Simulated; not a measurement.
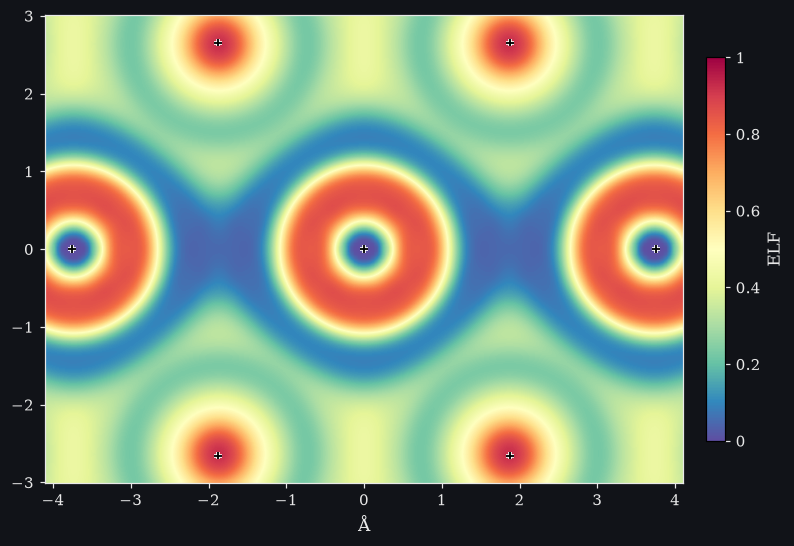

The electron localisation function on a plane through atoms (crosses mark nuclei in the plane).

These are results of DFT, PBEsol, PAW with the program's default frozen-core files, scalar-relativistic; relaxation of cell and atoms, not measurements.

Candidates:
A. K2S, a = 6.70 Å, b = 6.70 Å, c = 6.70 Å, α = 90.00°, β = 90.00°, γ = 90.00°. Space group Fm-3m; computed pressure about 10 GPa in this cell.
B. Be2C, a = 2.99 Å, b = 2.99 Å, c = 4.32 Å, α = 90.00°, β = 90.00°, γ = 90.00°. Space group I4/mmm; changed on purpose from its base cell (in-plane strain -0.02, out-of-plane length and atoms relaxed by PAW); computed pressure about 9 GPa in this cell.
C. SrCd, a = 3.76 Å, b = 3.76 Å, c = 3.76 Å, α = 90.00°, β = 90.00°, γ = 90.00°. Space group Pm-3m; computed pressure about 7 GPa in this cell.

Question: Which candidate gave the map?

Answer: Candidate C: SrCd on the (11̄0) plane of the conventional cell, which holds Sr and Cd. Sr–Cd (3.25 Å): the ELF is about 0.15 at the midpoint (no localised pair shows between them).

Time and hardware: 3 timed runs behind this (PBEsol relaxation; inputs of 2 to 3 atoms) needed 2.4 to 12 s of wall time each, on one thread of Intel Xeon 6975P-C (Granite Rapids). The hosts were shared, so the times are rough. The program was a development build.
